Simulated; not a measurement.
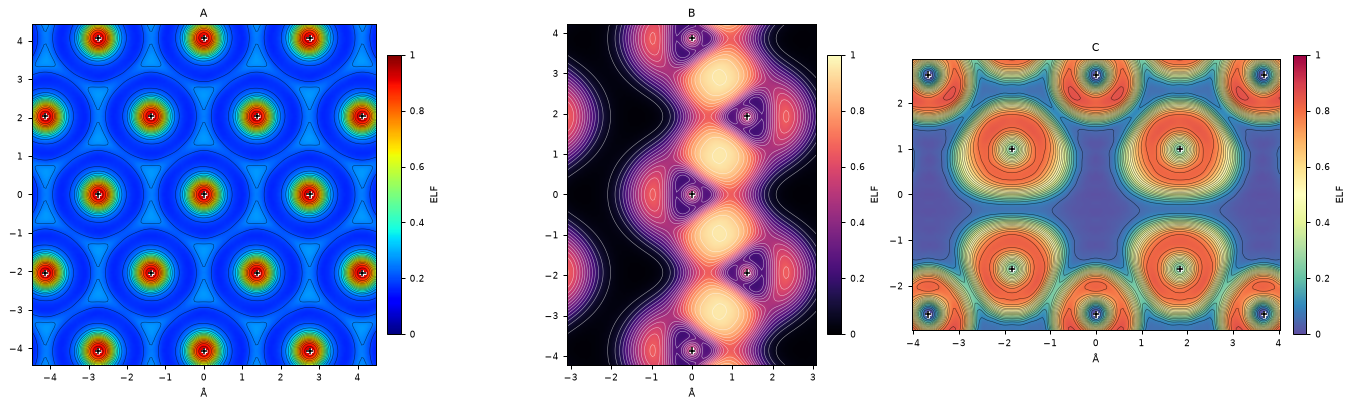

The electron localisation function of 3 systems, each on a plane through atoms (crosses mark nuclei in the plane).

All numbers below come from DFT PBE, scalar-relativistic, plane waves, PAW.

System 1: Cu, the (11̄0) plane of the conventional cell. Space group I4/mmm; a cell that goes back to a database of computed crystals (as listed there, or changed since), not necessarily the ambient phase; computed pressure about 7 GPa in this cell; computed without spin polarisation.

```
Cu
1.0
     2.88559    0.00000    0.00000
     0.00000    2.88559    0.00000
     0.00000    0.00000    2.75216
Cu
2
Direct
  0.00000 0.00000 0.00000
  0.50000 0.50000 0.50000
```

System 2: ZrO₂, the (010) plane of the conventional cell. Space group P4₂/nmc; a structure from a database of computed crystals, not necessarily the ambient phase; changed on purpose from its base cell (biaxial strain in the a-b plane, c and atoms relaxed: +1.5 %); computed pressure about −5 GPa in this cell.

```
CELL_PARAMETERS angstrom
3.67532 0.00000 0.00000
0.00000 3.67532 0.00000
0.00000 0.00000 5.25296
ATOMIC_POSITIONS crystal
Zr 0.00000 0.00000 0.00000
Zr 0.50000 0.50000 0.50000
O 0.00000 0.50000 0.30979
O 0.00000 0.50000 0.80979
O 0.50000 0.00000 0.69021
O 0.50000 0.00000 0.19021
```

System 3: Si, the (011) plane of the conventional cell. Space group Fd-3m; a cell that goes back to a database of computed crystals (as listed there, or changed since), not necessarily the ambient phase.

```
CELL_PARAMETERS angstrom
5.47009 0.00000 0.00000
0.00000 5.47009 0.00000
0.00000 0.00000 5.47009
ATOMIC_POSITIONS crystal
Si 0.25000 0.25000 0.25000
Si 0.75000 0.75000 0.25000
Si 0.75000 0.25000 0.75000
Si 0.25000 0.75000 0.75000
Si 0.00000 0.00000 0.00000
Si 0.50000 0.50000 0.00000
Si 0.50000 0.00000 0.50000
Si 0.00000 0.50000 0.50000
```

Question: Which map belongs to which system?

Answer: Panel A is system 1, Cu: the plane holds Cu. Cu–Cu (2.46 Å): the ELF is about 0.20 at the midpoint: no localised pair shows between them. Panel B is system 3, Si: the plane holds Si. Si–Si (2.37 Å): the ELF peaks at about 0.95 between the atoms, as expected for localised, covalent bonding. Panel C is system 2, ZrO₂: the plane holds Zr and O. Zr–O (2.09 Å): the ELF peaks at about 0.85 in the valence shell of O, 0.6 Å from its nucleus, and drops to about 0.25 between the two atoms; no localised pair shows between them.

Wall-clock times: PBE single point, 6.1 s on one thread; PBE cell relaxation (2 runs, 2 to 6 atoms), 2.1 to 31 s each on 1 to 4 threads. They ran on various Arm Neoverse processors. Launch command of the longest: `dft run input.yaml --threads 1 --pin off --max-ram 2560MiB --backend cpu --events-out ev --progress --plain --runs-dir out`. This isn't a like-for-like benchmark. The hosts were shared, and the program was a development build.
